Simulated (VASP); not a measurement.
**Single-point calculation of CoSi (part 2 of 3)**

CoSi (P2₁3, 8 atoms in the cell); Kohn-Sham DFT of a periodic cell, r2SCAN, DFT+U, VASP PAW PBE potentials, recommended, spin-polarised (VASP 6.6.1); cutoff 520 eV, 5×5×5 k-mesh, fermi-dirac of 0.05 eV, collinear spins. The structure derives from an entry of the Crystallography Open Database. It belongs to a series of runs on one base structure; here: U = 3.

Geometry of the input (Å; fractional positions):
```
4.4380  0.0000  0.0000
0.0000  4.4380  0.0000
0.0000  0.0000  4.4380
Co 0.8600  0.6400  0.3600
Co 0.6400  0.3600  0.8600
Co 0.3600  0.8600  0.6400
Co 0.1400  0.1400  0.1400
Si 0.1570  0.3430  0.6570
Si 0.3430  0.6570  0.1570
Si 0.6570  0.1570  0.3430
Si 0.8430  0.8430  0.8430
```

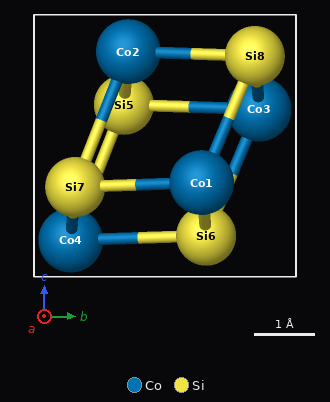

**Figure 1.** The structure as given in the input (ball-and-stick view of the cell of the calculation, along the a axis; atoms are numbered from 1 in the order of the input).

### Parts of OUTCAR, continued
```
  o =  0.3859  v =  0.0000  0.0000  0.0000  0.0000  0.0000  0.4023  0.3002  0.3822  0.7024  0.3295      0.0000  0.0000  0.0000  0.0000  0.0000  0.0000  0.0000  0.0000  0.0000  0.0000
  o =  0.3859  v =  0.0000  0.0000  0.0000  0.0000  0.0000 -0.5789  0.6378 -0.3295  0.0589  0.3822      0.0000  0.0000  0.0000  0.0000  0.0000  0.0000  0.0000  0.0000  0.0000  0.0000
  o =  0.8115  v =  0.0000  0.0000  0.0000  0.0000  0.0000 -0.4086  0.1580  0.8569 -0.2505 -0.1052      0.0000  0.0000  0.0000  0.0000  0.0000  0.0000  0.0000  0.0000  0.0000  0.0000
  o =  0.8115  v =  0.0000  0.0000  0.0000  0.0000  0.0000  0.0534 -0.3805  0.1052 -0.3271  0.8569      0.0000  0.0000  0.0000  0.0000  0.0000  0.0000  0.0000  0.0000  0.0000  0.0000
  o =  0.8335  v =  0.0000  0.0000  0.0000  0.0000  0.0000  0.5774  0.5774 -0.0000 -0.5774 -0.0000      0.0000  0.0000  0.0000  0.0000  0.0000  0.0000  0.0000  0.0000  0.0000  0.0000
  o =  0.8489  v =  0.5774  0.5774  0.0000 -0.5774  0.0000  0.0000  0.0000  0.0000  0.0000  0.0000      0.0000  0.0000  0.0000  0.0000  0.0000  0.0000  0.0000  0.0000  0.0000  0.0000
  o =  0.8585  v = -0.2626  0.1253  0.9466 -0.1373 -0.0214  0.0000  0.0000  0.0000  0.0000  0.0000      0.0000  0.0000  0.0000  0.0000  0.0000  0.0000  0.0000  0.0000  0.0000  0.0000
  o =  0.8585  v =  0.0069 -0.2309  0.0214 -0.2240  0.9466  0.0000  0.0000  0.0000  0.0000  0.0000      0.0000  0.0000  0.0000  0.0000  0.0000  0.0000  0.0000  0.0000  0.0000  0.0000
  o =  0.9123  v =  0.4031 -0.7728  0.1541 -0.3698 -0.2825  0.0000  0.0000  0.0000  0.0000  0.0000      0.0000  0.0000  0.0000  0.0000  0.0000  0.0000  0.0000  0.0000  0.0000  0.0000
  o =  0.9123  v = -0.6597 -0.0192 -0.2825 -0.6789 -0.1541  0.0000  0.0000  0.0000  0.0000  0.0000      0.0000  0.0000  0.0000  0.0000  0.0000  0.0000  0.0000  0.0000  0.0000  0.0000

atom =   2  type =  1  l = 2

 onsite density matrix

spin component  1

  0.8874  0.0193  0.0134 -0.0193 -0.0007
  0.0193  0.8874  0.0061  0.0193 -0.0119
  0.0134  0.0061  0.8640 -0.0073  0.0000
 -0.0193  0.0193 -0.0073  0.8874 -0.0112
 -0.0007 -0.0119  0.0000 -0.0112  0.8640

spin component  2

  0.6074 -0.1131 -0.1466  0.1131  0.0378
 -0.1131  0.6074 -0.0406 -0.1131  0.1458
 -0.1466 -0.0406  0.7031  0.1060 -0.0000
  0.1131 -0.1131  0.1060  0.6074  0.1081
  0.0378  0.1458 -0.0000  0.1081  0.7031

 occupancies and eigenvectors

  o =  0.3859  v =  0.0000  0.0000  0.0000  0.0000  0.0000  0.3290  0.7044  0.1168  0.3754 -0.4909      0.0000  0.0000  0.0000  0.0000  0.0000  0.0000  0.0000  0.0000  0.0000  0.0000
  o =  0.3859  v =  0.0000  0.0000  0.0000  0.0000  0.0000 -0.6234 -0.0267 -0.4909  0.5967 -0.1168      0.0000  0.0000  0.0000  0.0000  0.0000  0.0000  0.0000  0.0000  0.0000  0.0000
  o =  0.8115  v =  0.0000  0.0000  0.0000  0.0000  0.0000 -0.0965 -0.3952 -0.0136 -0.2987 -0.8632      0.0000  0.0000  0.0000  0.0000  0.0000  0.0000  0.0000  0.0000  0.0000  0.0000
  o =  0.8115  v =  0.0000  0.0000  0.0000  0.0000  0.0000  0.4006  0.1167 -0.8632 -0.2839  0.0136      0.0000  0.0000  0.0000  0.0000  0.0000  0.0000  0.0000  0.0000  0.0000  0.0000
  o =  0.8335  v =  0.0000  0.0000  0.0000  0.0000  0.0000 -0.5774  0.5774 -0.0000 -0.5774  0.0000      0.0000  0.0000  0.0000  0.0000  0.0000  0.0000  0.0000  0.0000  0.0000  0.0000
  o =  0.8489  v = -0.5774  0.5774  0.0000 -0.5774 -0.0000  0.0000  0.0000  0.0000  0.0000  0.0000      0.0000  0.0000  0.0000  0.0000  0.0000  0.0000  0.0000  0.0000  0.0000  0.0000
  o =  0.8585  v =  0.2079  0.2430 -0.7201  0.0351  0.6147  0.0000  0.0000  0.0000  0.0000  0.0000      0.0000  0.0000  0.0000  0.0000  0.0000  0.0000  0.0000  0.0000  0.0000  0.0000
  o =  0.8585  v = -0.1606  0.0998  0.6147  0.2604  0.7201  0.0000  0.0000  0.0000  0.0000  0.0000      0.0000  0.0000  0.0000  0.0000  0.0000  0.0000  0.0000  0.0000  0.0000  0.0000
  o =  0.9123  v = -0.6466  0.0437 -0.2774  0.6903 -0.1630  0.0000  0.0000  0.0000  0.0000  0.0000      0.0000  0.0000  0.0000  0.0000  0.0000  0.0000  0.0000  0.0000  0.0000  0.0000
  o =  0.9123  v = -0.4238 -0.7718 -0.1630 -0.3481  0.2774  0.0000  0.0000  0.0000  0.0000  0.0000      0.0000  0.0000  0.0000  0.0000  0.0000  0.0000  0.0000  0.0000  0.0000  0.0000

atom =   3  type =  1  l = 2

 onsite density matrix

spin component  1

  0.8874  0.0193 -0.0134  0.0193  0.0007
  0.0193  0.8874 -0.0061 -0.0193  0.0119
 -0.0134 -0.0061  0.8640 -0.0073  0.0000
  0.0193 -0.0193 -0.0073  0.8874 -0.0112
  0.0007  0.0119  0.0000 -0.0112  0.8640

spin component  2

  0.6074 -0.1131  0.1466 -0.1131 -0.0378
 -0.1131  0.6074  0.0406  0.1131 -0.1458
  0.1466  0.0406  0.7031  0.1060 -0.0000
 -0.1131  0.1131  0.1060  0.6074  0.1081
 -0.0378 -0.1458 -0.0000  0.1081  0.7031

 occupancies and eigenvectors

  o =  0.3859  v =  0.0000  0.0000  0.0000  0.0000  0.0000 -0.5629 -0.6489  0.3144  0.0861 -0.3947      0.0000  0.0000  0.0000  0.0000  0.0000  0.0000  0.0000  0.0000  0.0000  0.0000
  o =  0.3859  v =  0.0000  0.0000  0.0000  0.0000  0.0000  0.4244 -0.2753 -0.3947  0.6996 -0.3144      0.0000  0.0000  0.0000  0.0000  0.0000  0.0000  0.0000  0.0000  0.0000  0.0000
  o =  0.8115  v =  0.0000  0.0000  0.0000  0.0000  0.0000 -0.2467  0.1624 -0.6731 -0.4091 -0.5406      0.0000  0.0000  0.0000  0.0000  0.0000  0.0000  0.0000  0.0000  0.0000  0.0000
  o =  0.8115  v =  0.0000  0.0000  0.0000  0.0000  0.0000 -0.3300 -0.3787 -0.5406  0.0487  0.6731      0.0000  0.0000  0.0000  0.0000  0.0000  0.0000  0.0000  0.0000  0.0000  0.0000
  o =  0.8335  v =  0.0000  0.0000  0.0000  0.0000  0.0000  0.5774 -0.5774 -0.0000 -0.5774  0.0000      0.0000  0.0000  0.0000  0.0000  0.0000  0.0000  0.0000  0.0000  0.0000  0.0000
  o =  0.8489  v = -0.5774  0.5774  0.0000  0.5774 -0.0000  0.0000  0.0000  0.0000  0.0000  0.0000      0.0000  0.0000  0.0000  0.0000  0.0000  0.0000  0.0000  0.0000  0.0000  0.0000
  o =  0.8585  v =  0.2573  0.1746  0.9168  0.0827 -0.2365  0.0000  0.0000  0.0000  0.0000  0.0000      0.0000  0.0000  0.0000  0.0000  0.0000  0.0000  0.0000  0.0000  0.0000  0.0000
  o =  0.8585  v =  0.0531 -0.1963  0.2365  0.2494  0.9168  0.0000  0.0000  0.0000  0.0000  0.0000      0.0000  0.0000  0.0000  0.0000  0.0000  0.0000  0.0000  0.0000  0.0000  0.0000
  o =  0.9123  v = -0.6587  0.0212  0.2821 -0.6798  0.1548  0.0000  0.0000  0.0000  0.0000  0.0000      0.0000  0.0000  0.0000  0.0000  0.0000  0.0000  0.0000  0.0000  0.0000  0.0000
  o =  0.9123  v = -0.4047 -0.7728  0.1548  0.3680 -0.2821  0.0000  0.0000  0.0000  0.0000  0.0000      0.0000  0.0000  0.0000  0.0000  0.0000  0.0000  0.0000  0.0000  0.0000  0.0000

atom =   4  type =  1  l = 2

 onsite density matrix

spin component  1

  0.8874 -0.0193 -0.0134 -0.0193  0.0007
 -0.0193  0.8874  0.0061 -0.0193 -0.0119
 -0.0134  0.0061  0.8640  0.0073  0.0000
 -0.0193 -0.0193  0.0073  0.8874  0.0112
  0.0007 -0.0119  0.0000  0.0112  0.8640

spin component  2

  0.6074  0.1131  0.1466  0.1131 -0.0378
  0.1131  0.6074 -0.0406  0.1131  0.1458
  0.1466 -0.0406  0.7031 -0.1060 -0.0000
  0.1131  0.1131 -0.1060  0.6074 -0.1081
 -0.0378  0.1458 -0.0000 -0.1081  0.7031

 occupancies and eigenvectors

  o =  0.3859  v =  0.0000  0.0000  0.0000  0.0000  0.0000 -0.6536  0.5555  0.4059  0.0981 -0.2998      0.0000  0.0000  0.0000  0.0000  0.0000  0.0000  0.0000  0.0000  0.0000  0.0000
  o =  0.3859  v =  0.0000  0.0000  0.0000  0.0000  0.0000  0.2641  0.4340 -0.2998 -0.6981 -0.4059      0.0000  0.0000  0.0000  0.0000  0.0000  0.0000  0.0000  0.0000  0.0000  0.0000
  o =  0.8115  v =  0.0000  0.0000  0.0000  0.0000  0.0000 -0.0631 -0.3211 -0.3409  0.3842 -0.7932      0.0000  0.0000  0.0000  0.0000  0.0000  0.0000  0.0000  0.0000  0.0000  0.0000
  o =  0.8115  v =  0.0000  0.0000  0.0000  0.0000  0.0000  0.4072 -0.2582  0.7932 -0.1489 -0.3409      0.0000  0.0000  0.0000  0.0000  0.0000  0.0000  0.0000  0.0000  0.0000  0.0000
  o =  0.8335  v =  0.0000  0.0000  0.0000  0.0000  0.0000 -0.5774 -0.5774  0.0000 -0.5774 -0.0000      0.0000  0.0000  0.0000  0.0000  0.0000  0.0000  0.0000  0.0000  0.0000  0.0000
  o =  0.8489  v =  0.5774  0.5774  0.0000  0.5774  0.0000  0.0000  0.0000  0.0000  0.0000  0.0000      0.0000  0.0000  0.0000  0.0000  0.0000  0.0000  0.0000  0.0000  0.0000  0.0000
  o =  0.8585  v = -0.0558  0.2502 -0.1556 -0.1944  0.9339  0.0000  0.0000  0.0000  0.0000  0.0000      0.0000  0.0000  0.0000  0.0000  0.0000  0.0000  0.0000  0.0000  0.0000  0.0000
  o =  0.8585  v = -0.2567  0.0800 -0.9339  0.1767 -0.1556  0.0000  0.0000  0.0000  0.0000  0.0000      0.0000  0.0000  0.0000  0.0000  0.0000  0.0000  0.0000  0.0000  0.0000  0.0000
  o =  0.9123  v =  0.1695 -0.7380 -0.0551  0.5685  0.3170  0.0000  0.0000  0.0000  0.0000  0.0000      0.0000  0.0000  0.0000  0.0000  0.0000  0.0000  0.0000  0.0000  0.0000  0.0000
  o =  0.9123  v = -0.7543  0.2303  0.3170  0.5239  0.0551  0.0000  0.0000  0.0000  0.0000  0.0000      0.0000  0.0000  0.0000  0.0000  0.0000  0.0000  0.0000  0.0000  0.0000  0.0000

 number of electron      51.9999992 magnetization       4.0001149

 Free energy of the ion-electron system (eV)
  ---------------------------------------------------
  ext. energy  EPLUGINS =         0.00000000
  ---------------------------------------------------
  free energy    TOTEN  =       -81.93807985 eV

  energy without entropy =      -81.93036174  energy(sigma->0) =      -81.93422079

 E-fermi :  12.6763     XC(G=0): -13.8474     alpha+bet :-19.7775

 val. band max:       12.4910590356   @ k =   0.4000   0.0000   0.0000
 cond. band min:      12.7046736127   @ k =   0.2000   0.2000   0.0000
 fundamental gap:      0.2136145770
 Fermi energy:        12.6762512486

 spin component 1

 k-point     1 :       0.0000    0.0000    0.0000
  band No.  band energies     occupation
      1      -2.3264      1.00000
      2       3.2041      1.00000
      3       3.2041      1.00000
      4       3.2041      1.00000
      5       5.7947      1.00000
      6       5.7947      1.00000
      7       5.7947      1.00000
      8       7.1525      1.00000
      9       7.1525      1.00000
     10       7.1525      1.00000
     11       7.2559      1.00000
     12       7.2559      1.00000
     13       7.5166      1.00000
     14       7.5327      1.00000
     15       7.5327      1.00000
     16       7.5327      1.00000
     17       8.3669      1.00000
     18       8.3670      1.00000
     19       8.3670      1.00000
     20       9.6413      1.00000
     21       9.6414      1.00000
     22       9.6414      1.00000
     23       9.7611      1.00000
     24       9.7611      1.00000
     25      10.3171      1.00000
     26      10.3171      1.00000
     27      10.3171      1.00000
     28      13.9430      0.00000
     29      13.9430      0.00000
     30      13.9430      0.00000
     31      14.1300      0.00000
     32      14.1300      0.00000
     33      15.1013      0.00000
     34      15.1013      0.00000
     35      15.1013      0.00000

 k-point     2 :       0.2000    0.0000    0.0000
  band No.  band energies     occupation
      1      -2.0168      1.00000
      2       1.8855      1.00000
      3       3.3694      1.00000
      4       4.0248      1.00000
      5       5.2409      1.00000
      6       5.9087      1.00000
      7       6.3349      1.00000
      8       6.5287      1.00000
      9       6.5997      1.00000
     10       7.2626      1.00000
     11       7.3588      1.00000
     12       7.3652      1.00000
     13       7.5612      1.00000
     14       7.6564      1.00000
     15       7.8328      1.00000
     16       7.8563      1.00000
     17       8.2316      1.00000
     18       8.4674      1.00000
     19       8.6885      1.00000
     20       9.3123      1.00000
     21       9.4477      1.00000
     22       9.5221      1.00000
     23       9.6585      1.00000
     24       9.7611      1.00000
     25      10.1605      1.00000
     26      10.2985      1.00000
     27      11.3739      1.00000
     28      12.7751      0.12155
     29      12.8665      0.02179
     30      13.2105      0.00002
     31      13.7003      0.00000
     32      14.9946      0.00000
     33      15.5393      0.00000
     34      15.5865      0.00000
     35      16.3004      0.00000

 k-point     3 :       0.4000    0.0000    0.0000
  band No.  band energies     occupation
      1      -1.1162      1.00000
      2       0.2721      1.00000
      3       3.8251      1.00000
      4       4.3560      1.00000
      5       5.0530      1.00000
      6       5.6291      1.00000
      7       6.2622      1.00000
      8       6.4683      1.00000
      9       6.9970      1.00000
     10       7.0564      1.00000
     11       7.3253      1.00000
     12       7.4482      1.00000
     13       7.5953      1.00000
     14       7.6216      1.00000
     15       8.0009      1.00000
     16       8.2009      1.00000
     17       8.4174      1.00000
     18       8.5983      1.00000
     19       8.8402      1.00000
     20       8.8594      1.00000
     21       9.0594      1.00000
     22       9.4126      1.00000
     23       9.4838      1.00000
     24       9.6248      1.00000
     25      10.0681      1.00000
     26      10.3307      1.00000
     27      11.5888      1.00000
     28      11.8285      1.00000
     29      12.3820      0.99723
     30      12.4911      0.97596
     31      15.0604      0.00000
     32      15.8096      0.00000
     33      16.0222      0.00000
     34      16.3607      0.00000
     35      16.7051      0.00000

 k-point     4 :       0.2000    0.2000    0.0000
  band No.  band energies     occupation
      1      -1.7116      1.00000
      2       1.7790      1.00000
      3       2.7188      1.00000
      4       4.3406      1.00000
      5       5.1626      1.00000
      6       5.6463      1.00000
      7       6.1744      1.00000
      8       6.4484      1.00000
      9       6.9121      1.00000
     10       7.1570      1.00000
     11       7.2989      1.00000
     12       7.4343      1.00000
     13       7.5479      1.00000
     14       7.6933      1.00000
     15       7.8794      1.00000
     16       8.1458      1.00000
     17       8.2453      1.00000
     18       8.5029      1.00000
     19       8.9333      1.00000
     20       9.1797      1.00000
     21       9.3111      1.00000
     22       9.4282      1.00000
     23       9.5884      1.00000
     24       9.6804      1.00000
     25      10.0791      1.00000
     26      10.4188      1.00000
     27      11.3707      1.00000
     28      12.7047      0.36160
     29      12.8044      0.07151
     30      13.3454      0.00000
     31      13.7669      0.00000
     32      14.1192      0.00000
     33      15.7887      0.00000
     34      16.0880      0.00000
     35      16.7370      0.00000
```

Command: `mpirun -np 1 vasp_std > vasp.out`.
